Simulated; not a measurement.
**ZrSi₁₇C₁₈ (cell with a defect): density, localisation and related maps**

Input file:

```
crystal:
  lattice:
    - [0.0, 5.3553911397, 5.0742922929]
    - [-4.6379047741, -2.6776955698, 5.0742922929]
    - [4.6379047741, -2.6776955698, 5.0742922929]
  atoms:
    - { symbol: Zr, position: [0.3946269421, 0.7226506708, 0.379594031] }
    - { symbol: Si, position: [0.7220827913, 0.7220827913, 0.0554161246] }
    - { symbol: Si, position: [0.3887494579, 0.3887494579, 0.7220827913] }
    - { symbol: Si, position: [0.3887494579, 0.0554161246, 0.0554161246] }
    - { symbol: Si, position: [0.7220827913, 0.3887494579, 0.3887494579] }
    - { symbol: Si, position: [0.0554161246, 0.7220827913, 0.7220827913] }
    - { symbol: Si, position: [0.0554161246, 0.3887494579, 0.0554161246] }
    - { symbol: Si, position: [0.7220827913, 0.0554161246, 0.7220827913] }
    - { symbol: Si, position: [0.0554161246, 0.0554161246, 0.3887494579] }
    - { symbol: Si, position: [0.4443050135, 0.7776383468, 0.7776383468] }
    - { symbol: Si, position: [0.7776383468, 0.7776383468, 0.4443050135] }
    - { symbol: Si, position: [0.4443050135, 0.4443050135, 0.1109716802] }
    - { symbol: Si, position: [0.4443050135, 0.1109716802, 0.4443050135] }
    - { symbol: Si, position: [0.7776383468, 0.4443050135, 0.7776383468] }
    - { symbol: Si, position: [0.1109716802, 0.7776383468, 0.1109716802] }
    - { symbol: Si, position: [0.1109716802, 0.4443050135, 0.4443050135] }
    - { symbol: Si, position: [0.7776383468, 0.1109716802, 0.1109716802] }
    - { symbol: Si, position: [0.1109716802, 0.1109716802, 0.7776383468] }
    - { symbol: C, position: [0.51309001, 0.8528756388, 0.5156678328] }
    - { symbol: C, position: [0.8473616532, 0.8473616532, 0.1806949865] }
    - { symbol: C, position: [0.5140283198, 0.5140283198, 0.8473616532] }
    - { symbol: C, position: [0.5140283198, 0.1806949865, 0.1806949865] }
    - { symbol: C, position: [0.8473616532, 0.5140283198, 0.5140283198] }
    - { symbol: C, position: [0.1806949865, 0.8473616532, 0.8473616532] }
    - { symbol: C, position: [0.1806949865, 0.5140283198, 0.1806949865] }
    - { symbol: C, position: [0.8473616532, 0.1806949865, 0.8473616532] }
    - { symbol: C, position: [0.1806949865, 0.1806949865, 0.5140283198] }
    - { symbol: C, position: [0.2370979991, 0.5694537327, 0.5728092146] }
    - { symbol: C, position: [0.567204761, 0.57602057, 0.2355302853] }
    - { symbol: C, position: [0.2362505421, 0.2362505421, 0.9029172087] }
    - { symbol: C, position: [0.2414738062, 0.8892615688, 0.2250853022] }
    - { symbol: C, position: [0.5695838754, 0.2362505421, 0.5695838754] }
    - { symbol: C, position: [0.9029172087, 0.5695838754, 0.9029172087] }
    - { symbol: C, position: [0.9029172087, 0.2362505421, 0.2362505421] }
    - { symbol: C, position: [0.5695838754, 0.9029172087, 0.9029172087] }
    - { symbol: C, position: [0.9029172087, 0.9029172087, 0.5695838754] }
  host:
    lattice:
      - [3.0919365161, 0.0, 0.0]
      - [-1.545968258, 2.6776955698, 0.0]
      - [0.0, 0.0, 5.0742922929]
    atoms:
      - { symbol: Si, position: [0.3333333333, 0.6666666667, 0.4995817072] }
      - { symbol: Si, position: [0.6666666667, 0.3333333333, 0.9995817072] }
      - { symbol: C, position: [0.3333333333, 0.6666666667, 0.8754182928] }
      - { symbol: C, position: [0.6666666667, 0.3333333333, 0.3754182928] }
basis:
  ecutwfc: 420
  xc_grid: 2
kpoints:
  mp_grid: { grid: [2, 2, 2], shift: [0.5, 0.5, 0.5] }
hamiltonian:
  xc: pbe
scf:
  occupations: { method: gaussian, width: 0.01 }
output:
  forces: true
  stress: false
  eigenvalues: true
  charged_corrections:
    defect_position: [0.38874946, 0.72208279, 0.38874946]
    epsilon: [[10.2148, 0.0, 0.0], [0.0, 10.2148, 0.0], [0.0, 0.0, 11.3838]]
  write_density: true
  write_potential: true
  elf: true
  volumetric_format: npy
relax:
  adjacent_minimum: "off"
  f_tol: 0.025
  max_steps: 45
```

Run with:

```sh
dft run input.yaml --threads 4 --pin off --max-ram 10240MiB --backend cpu --events-out ev --progress --plain --runs-dir out
```

The fields are those of the run's last geometry, not of the input's.

Computed with DFT PBE, scalar-relativistic, plane waves, PAW.

The density is the valence pseudo-density of a PAW calculation; it isn't the true density close to the nuclei.

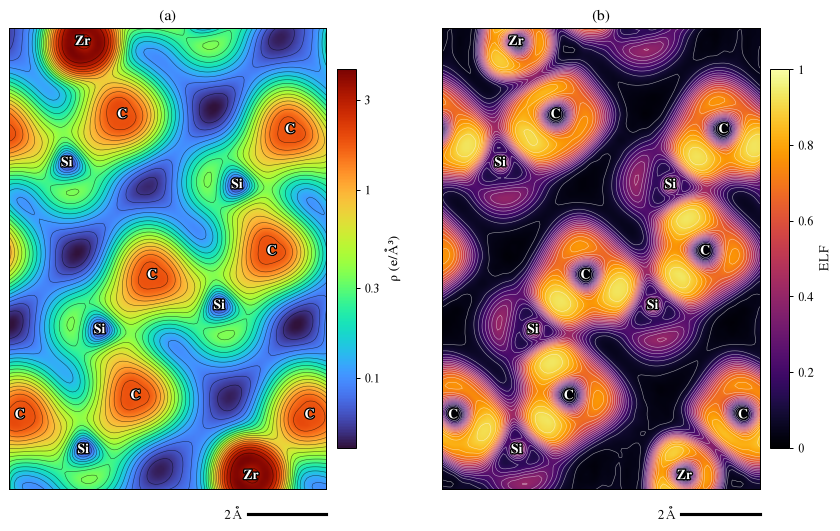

Figure 1. (a) valence pseudo-density; (b) electron localisation function on the (11̄0) plane of the calculation cell.

> Describe what can be read from this map.

- The section cuts through Zr, Si and C sites.
- Si–C (1.86 Å): ρ is about 0.9 e/Å³ halfway; the ELF peaks at about 0.90 between the atoms; a covalent bond.
- Zr–C (2.13 Å): the density is about 0.76 e/Å³ at the midpoint; the ELF peaks at about 0.85 in the valence shell of C, 0.7 Å from its nucleus, and is about 0.40 at the midpoint.
- Si–C (1.90 Å): ρ at the midpoint is about 0.87 e/Å³; the ELF peaks at about 0.95 between the atoms (a shared electron pair).
- Si–C (1.94 Å): the density is about 0.81 e/Å³ at the midpoint; the ELF peaks at about 0.90 between the atoms.
- Between the atoms the lowest density in this plane is 0.04 e/Å³.
- The features right at Zr lie inside the PAW spheres, where the map follows smoothed inner orbitals and isn't to be read closely.

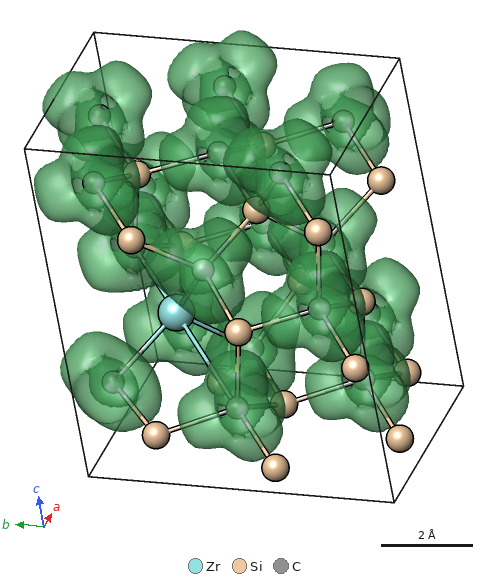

Figure 2. Isosurface of the electron localisation function at 0.7 (green), seen at an oblique angle. Only the valence region is drawn (cores and ρ < 0.01 e/Å³ removed). Sticks mark near contacts.

> Identify the bonds, lone pairs and shells in this picture.

The surface consists of 18 regions on C in which the atom's valence shell and bonds are merged, counted in one cell of 36 atoms. Any copies at cell faces, edges or corners count once.


Si–C (1.85 Å): the ELF peaks at about 0.90 between the atoms (localised, covalent bonding). Zr–C (2.10 Å): the ELF peaks at about 0.85 in the valence shell of C, 0.7 Å from its nucleus, and is about 0.40 at the midpoint.

> Does the calculation give a band gap?

It is gapped, with a Kohn–Sham gap of 2.8 eV at the computed k-points (the band edges may lie off the mesh, which would make the gap smaller).

Time and hardware: the PBE relaxation behind this (36 atoms in its input) took 43 s of wall time on 4 threads of Arm Neoverse V1, with a peak memory of 1.1 GiB. The machine was shared, and the program was a development build.
